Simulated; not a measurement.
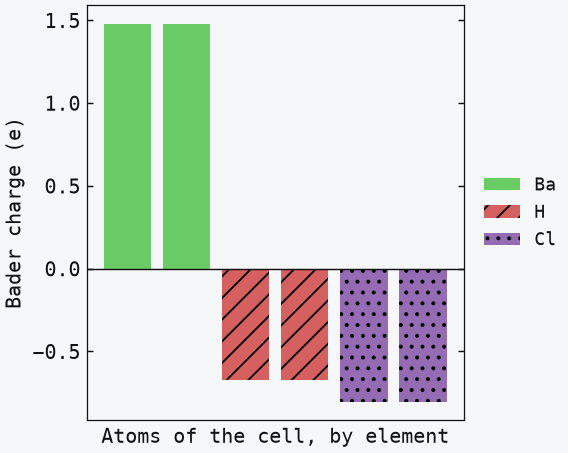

Bader charges of the atoms (positive: electrons lost).

System: BaHCl, space group P4/nmm, 6 atoms in the cell, a database entry, rescaled.

```xyz
6
Lattice="4.3752 0.0000 0.0000 0.0000 4.3752 0.0000 0.0000 0.0000 7.2071" Properties=species:S:1:pos:R:3 pbc="T T T"
Cl    1.0938    1.0938    4.7033
Cl    3.2814    3.2814    2.5037
Ba    1.0938    1.0938    1.5070
Ba    3.2814    3.2814    5.7001
H     3.2814    1.0938    0.0000
H     1.0938    3.2814    0.0000
```

Computed with an electronic-structure code: DFT with PBE, PAW plane waves, spin-orbit coupling, 6×6×4 k mesh, 420 eV cutoff, Fermi-Dirac smearing of 0.1 eV.

What are the charges by element?

The Bader charges are Ba +1.48 e, H −0.67 e and Cl −0.80 e. Summed over the cell, Ba gives up most (3.0 e) and Cl takes most (1.6 e).

Cost: the run behind this (6 atoms in its input) needed 32 s of wall time on 2 threads (processor not recorded). The program was a development build.
